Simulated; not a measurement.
# AlPd: what the electrons do

Space group P2_13; the calculation finds a residual pressure of about 4 GPa at this fixed cell. The cell comes from a database of computed structures, not from a measurement.

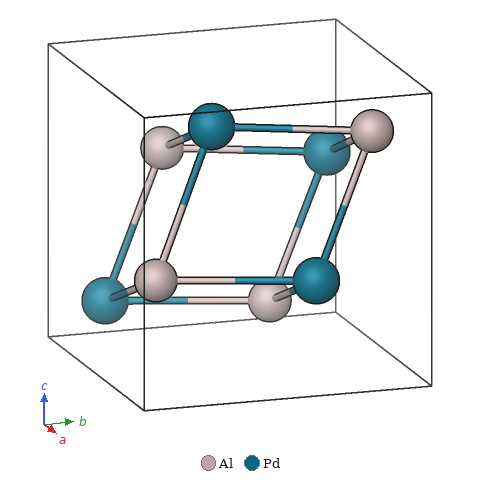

The conventional cell.

```yaml
crystal:
  lattice:
    - [4.86579, 0.00000, 0.00000]
    - [0.00000, 4.86579, 0.00000]
    - [0.00000, 0.00000, 4.86579]
  atoms:
    - { symbol: Al, position: [0.84445, 0.84445, 0.84445] }
    - { symbol: Al, position: [0.65555, 0.15555, 0.34445] }
    - { symbol: Al, position: [0.34445, 0.65555, 0.15555] }
    - { symbol: Al, position: [0.15555, 0.34445, 0.65555] }
    - { symbol: Pd, position: [0.14823, 0.14823, 0.14823] }
    - { symbol: Pd, position: [0.35177, 0.85177, 0.64823] }
    - { symbol: Pd, position: [0.64823, 0.35177, 0.85177] }
    - { symbol: Pd, position: [0.85177, 0.64823, 0.35177] }
```

Level of theory: DFT PBE, scalar-relativistic, plane waves, PAW.

Core electrons are frozen (PAW), so the maps are meaningful between the atoms, not at the nuclei.

### 1. Bonding charge

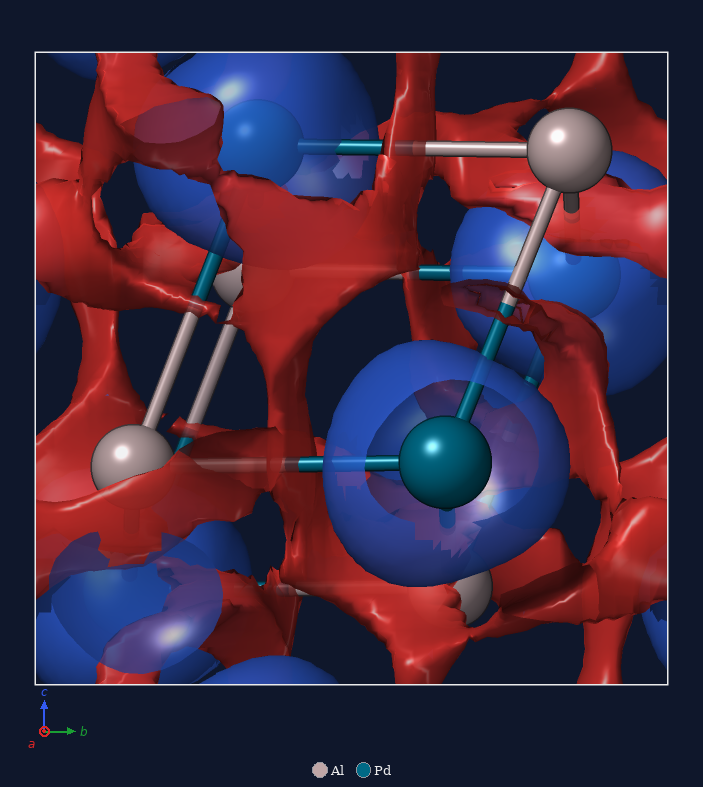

Bonding charge density, ρ(crystal) − Σ ρ(neutral atoms): red surfaces at +0.05 and blue ones at −0.05 e/Å³, in the conventional cell seen along the a axis (the regions close to the nuclei are left out). Cores are masked to 0.8 Å (Al) and 0.9 Å (Pd).

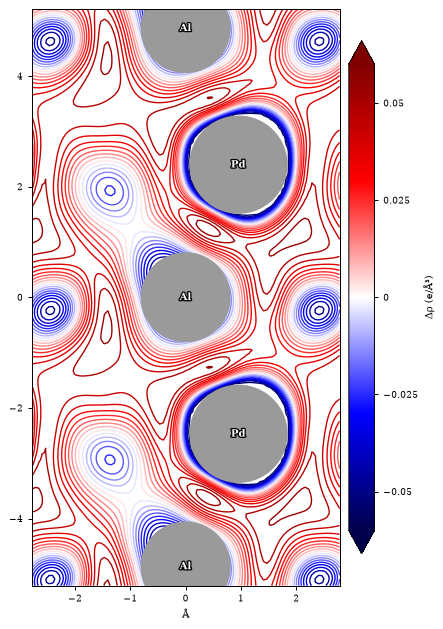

Also shown: a map on the (100) plane of the conventional cell, with grey discs over the atomic cores.

> What does the deformation density say about the bonding?

Al–Pd (2.56 Å): Δρ is +0.05 e/Å³ at the midpoint. Pd–Pd (3.00 Å): Δρ is +0.04 e/Å³ at the midpoint (this contact isn't in the plane drawn). Al–Al (3.01 Å): Δρ is +0.017 e/Å³ at the midpoint (this contact isn't in the plane drawn). Over the whole cell, outside the masked cores, the largest gain, 0.06 e/Å³, lies 1.2 Å from a palladium nucleus and 1.4 Å from an aluminium one, and the largest loss lies at the edge of the masked core of Pd. The rearranged charge, half the integral of |Δρ|, is about 0.31 e an atom. Bader charges: Al +1.74 and Pd −1.74 e. Among metals such charges hang on how the charge between the atoms is shared out.

### 2. Change of volume

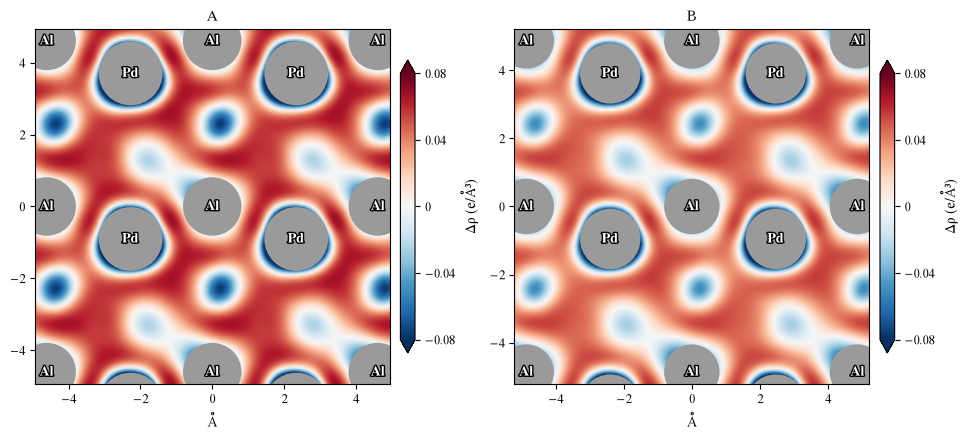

AlPd: deformation density on the (010) plane of the conventional cell at two volumes, with the same fractional coordinates and one colour scale. Grey discs cover the cores.

> How do the two volumes compare, and how does the bonding charge respond?

B is the larger cell: A has 85 % of the volume of B.
From B to A, Al–Pd goes from 2.56 to 2.43 Å, and Δρ at its midpoint from +0.047 to +0.051 e/Å³.
The pressure is 4 GPa in B and 44 GPa in A.
The rearranged charge is 0.31 e an atom in B and 0.31 e in A.

### 3. Moving an atom

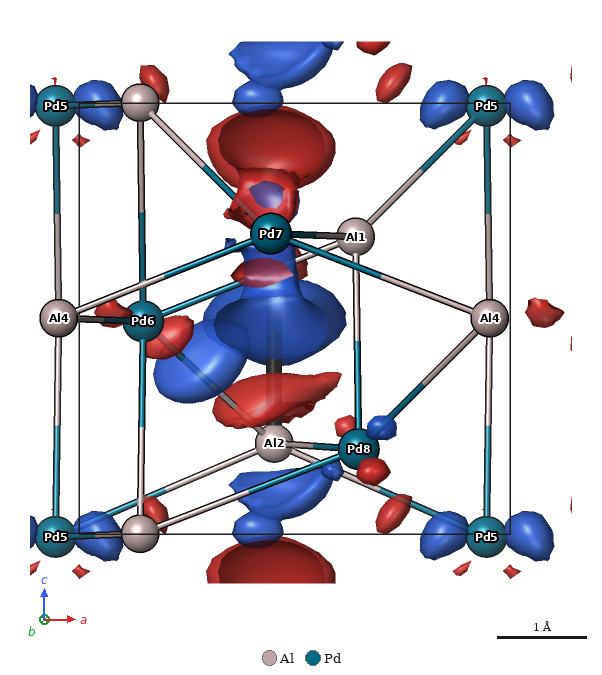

*Al2 was moved by 0.10 Å along [0 0 1] in the axes of the cell drawn (arrow, not to scale). Change of the density less the rigid motion of the neutral atom's own density: blue surfaces at +0.004 and red ones at −0.004 e/Å³, in the cell of the calculation (origin moved) seen along the b axis.*

> How do the electrons respond beyond following the atom?

About 0.06 e is rearranged in the cell. Outside the cores the largest gain, 0.014 e/Å³, lies 1.0 Å from a palladium nucleus and 1.5 Å from an aluminium one, and the largest loss, 0.013 e/Å³, lies 1.0 Å from a palladium nucleus and 1.7 Å from an aluminium one.

> How much does the computed force on the atom change?

The force on it changes by 0.74 eV/Å along the move, against it: a stiffness of about 7.4 eV/Å² for this sublattice shift.

### 4. Taking out a sublattice

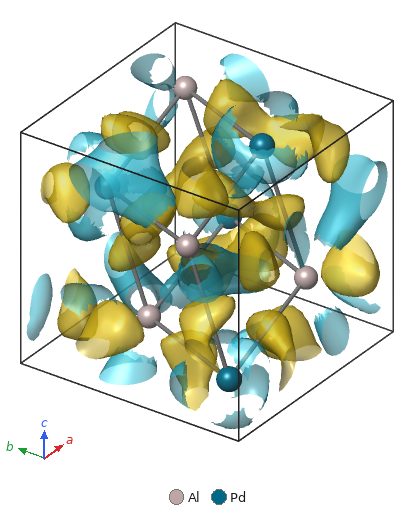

Density of the crystal less the densities of its Al sublattice and of the rest (Pd), each computed alone with the atoms in place (the rest without spin, the Al sublattice without): yellow surfaces at +0.04 and cyan ones at −0.04 e/Å³, in the conventional cell seen at an oblique angle (the regions close to the nuclei are left out). Cores are masked to 0.8 Å (Al) and 0.9 Å (Pd).

> What does the difference density show?

Over the whole cell, outside the masked cores, the largest gain, 0.07 e/Å³, lies 1.2 Å from a palladium nucleus and 1.4 Å from an aluminium one, and the largest loss lies at the edge of the masked core of Pd.
About 0.4 e is rearranged for each Al atom.
By Bader's partition Al carries +1.74 e, so it gives electrons to the rest. Among metals such charges hang on how the charge between the atoms is shared out.

> What is E(crystal) − E(Al sublattice) − E(rest) for each Al atom?

E(crystal) − E(Al sublattice) − E(rest) is −3.7 eV for each Al atom (negative: bound). The references are the frozen sublattices, not the elements, so this isn't a formation energy. A moment in a sublattice run without spin would make it less negative.

### 5. Putting it together

The two pressures give a mean stiffness −ΔP/Δln V of about 245 GPa over this range, with the atoms held at their fractional positions.

Run times: 70 s (base cell), 85 s (scaled cell), 2.7 min (moved atom), 28 s (the rest) and 23 s (sublattice Al), on 2 threads of Arm Neoverse N1, on a shared host.
